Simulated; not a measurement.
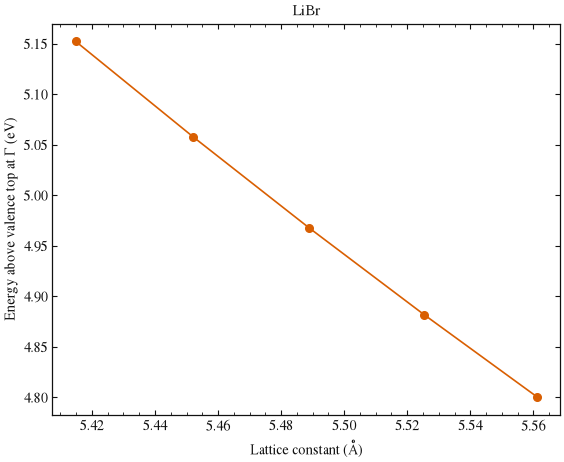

Lowest conduction level at Γ, counted from the valence-band top at Γ.

System: rocksalt LiBr, space group Fm-3m (No. 225), 2 atoms in the primitive cell. The cell is scaled uniformly. PBE, built-in PAW set, no spin polarisation, no spin-orbit coupling, 8×8×8 k mesh, 420 eV cutoff, Fermi-Dirac smearing of 0.03 eV.

> How does this level move from a = 5.415 Å to a = 5.561 Å?

Γ falls by 0.35 eV.

> What is the deformation potential dE/d ln V?

A straight line against ln V has a slope of −4.4 eV at Γ.

The values:
| cell | Γ (eV) | pressure (GPa) |
| --- | --- | --- |
| a = 5.415 Å | 5.15 | 1.5 |
| a = 5.452 Å | 5.06 | 0.9 |
| a = 5.489 Å | 4.97 | 0.3 |
| a = 5.525 Å | 4.88 | −0.2 |
| a = 5.561 Å | 4.80 | −0.7 |

Spin-orbit coupling is left out, which matters for Br. LDA, GGA and most meta-GGA functionals understate gaps.

Run times: 5 timed runs behind this (inputs of 2 atoms) needed 1.9 to 7.8 s of wall time each (median 2.1 s), on one thread (processor not recorded). The program was a development build.
